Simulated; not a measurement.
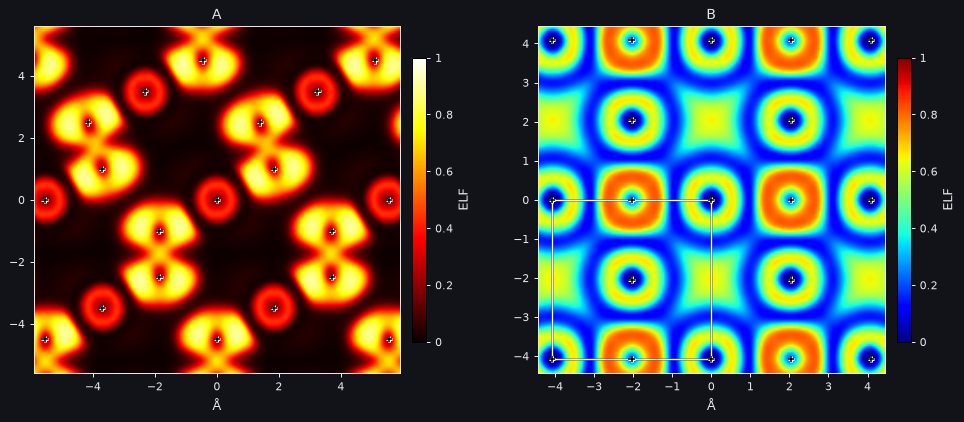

The electron localisation function of 2 systems, each on a plane through atoms (crosses mark nuclei in the plane).

These are results of an electronic-structure code, DFT PBEsol, scalar-relativistic, plane waves, PAW, not measurements.

System 1: TiO, the (100) plane of the conventional cell. Space group Pm-3m; a cell that goes back to a database of computed crystals (as listed there, or changed since), not necessarily the ambient phase; computed pressure about −8 GPa in this cell; the program warned that a starting moment wasn't kept; spin-polarised, but the moments vanished.

System 2: MgO₂, the (010) plane of the conventional cell. Space group C2/m; a cell that goes back to a database of computed crystals (as listed there, or changed since), not necessarily the ambient phase; not relaxed (largest force 1.4 eV/Å); computed pressure about −6 GPa in this cell.

```yaml
crystal:
  lattice:
    - [0.00000, 5.55906, 0.00000]
    - [-3.20952, 0.00000, 0.00000]
    - [0.00000, -0.46307, 10.48194]
  atoms:
    - { symbol: Mg, position: [0.69443, 0.00000, 0.33333] }
    - { symbol: Mg, position: [0.19443, 0.50000, 0.33333] }
    - { symbol: Mg, position: [0.80557, 0.50000, 0.66667] }
    - { symbol: Mg, position: [0.30557, 0.00000, 0.66667] }
    - { symbol: Mg, position: [0.50000, 0.50000, 0.00000] }
    - { symbol: Mg, position: [0.00000, 0.00000, 0.00000] }
    - { symbol: O, position: [0.64685, 0.00000, 0.76212] }
    - { symbol: O, position: [0.14685, 0.50000, 0.76212] }
    - { symbol: O, position: [0.84128, 0.50000, 0.09545] }
    - { symbol: O, position: [0.34128, 0.00000, 0.09545] }
    - { symbol: O, position: [0.53572, 0.50000, 0.42879] }
    - { symbol: O, position: [0.03572, 0.00000, 0.42879] }
    - { symbol: O, position: [0.65872, 0.00000, 0.90455] }
    - { symbol: O, position: [0.15872, 0.50000, 0.90455] }
    - { symbol: O, position: [0.85315, 0.50000, 0.23788] }
    - { symbol: O, position: [0.35315, 0.00000, 0.23788] }
    - { symbol: O, position: [0.96428, 0.00000, 0.57121] }
    - { symbol: O, position: [0.46428, 0.50000, 0.57121] }
```

Match each panel to its system.

Answer. Panel A is system 2, MgO₂: the plane holds Mg and O. O–O (1.49 Å): the ELF peaks at about 0.70 between the atoms. Panel B is system 1, TiO: the plane holds Ti and O. Ti–O (2.04 Å): the ELF peaks at about 0.80 in the valence shell of O, 0.6 Å from its nucleus, and is about 0.15 at the midpoint (no shared electron pair shows on this line).

Timing: of two timed runs behind this (PBEsol single point; inputs of 6 to 9 atoms), the shorter took 8 s of wall time and the longer 70 s, on 1 to 2 threads of Intel Xeon at 2.5 GHz (Skylake/Cascade Lake) or virtual AMD Turin (Zen 5). Launch command of the longer: `dft run input.yaml --threads 1 --pin off --max-ram 2560MiB --backend cpu --events-out ev --progress --plain --runs-dir out`. The hosts were shared with other jobs. The program was a development build.
